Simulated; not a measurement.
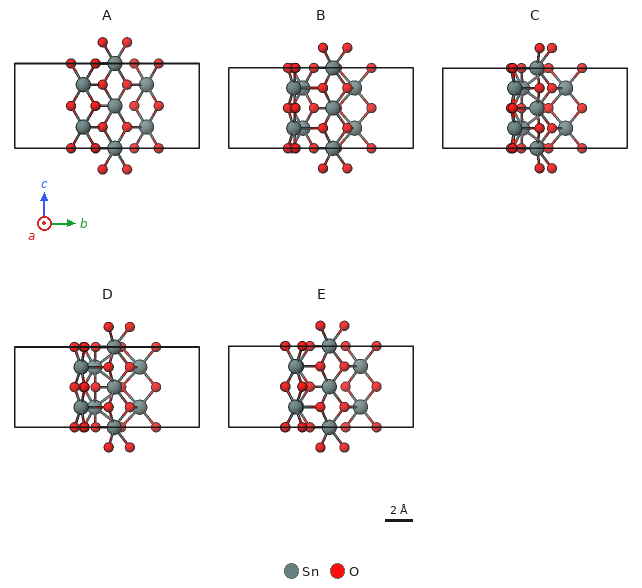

5 geometries from one relaxation of a wire of composition SnO2, in shuffled order. Style: ball-and-stick. Shown: the 2 repeat of the cell, with the vacuum cut short, along the a axis.

Case: wire along [0 0 1], 12 atoms a period.

These are results of DFT PBE, scalar-relativistic, plane waves, PAW, not measurements. Settings: plane-wave cutoff 420 eV; k-point mesh 1 × 1 × 10; occupations gaussian; smearing width 0.05 eV; no spin polarisation; cell relaxed at fixed a, b, alpha, beta, gamma; force threshold 0.02 eV/Å; at most 45 steps.

Q: Put them in the order of the run, from the start to the converged end.

A: A, E, B, D, C. They are steps 0, 4, 9, 13, 27, at +2.351 eV per cell of the calculation, +1.332 eV per cell of the calculation, +1.005 eV per cell of the calculation, +0.463 eV per cell of the calculation relative to the last. After 22 accepted moves (27 points after the start) the energy has fallen by 2.351 eV per cell of the calculation. The largest force component goes from 1.4 to 0.0093 eV/Å. The line search rejected the trial steps at points 15, 20, 22 of the run, counted from 0. At 2 points the geometry stayed and the basis and grid were re-selected for the new cell (energy shift of 26.1 meV per cell of the calculation at most each time). The largest move relative to the centre of the atoms is that of an O atom, 1.24 Å. By element the largest moves are O 1.24 Å, Sn 1.01 Å. Along the periodic axis the drawn cell goes c 6.476 → 6.124 Å (−5.4 %). Some distances before and after: O–Sn 4.319 → 2.528 Å, O–Sn 3.660 → 2.198 Å, O–Sn 2.089 → 1.995 Å, O–Sn 2.089 → 2.160 Å. New near contacts form, among them: O–Sn (3.66 → 2.20 Å). Bond angles that change, for instance: O–Sn–O 180.0° → 140.1°, O–Sn–O 90.0° → 127.8°, Sn–O–Sn 129.2° → 102.5°.

The PBE cell relaxation behind this (12 atoms in its input) took 5.3 min (wall time) on 4 threads of Arm Neoverse V2, with a peak memory of 1.4 GiB. The command was `dft run input.yaml --threads 4 --pin off --max-ram 11264MiB --backend cpu --events-out ev --progress --plain --runs-dir out`. The host was shared, and the program was a development build.
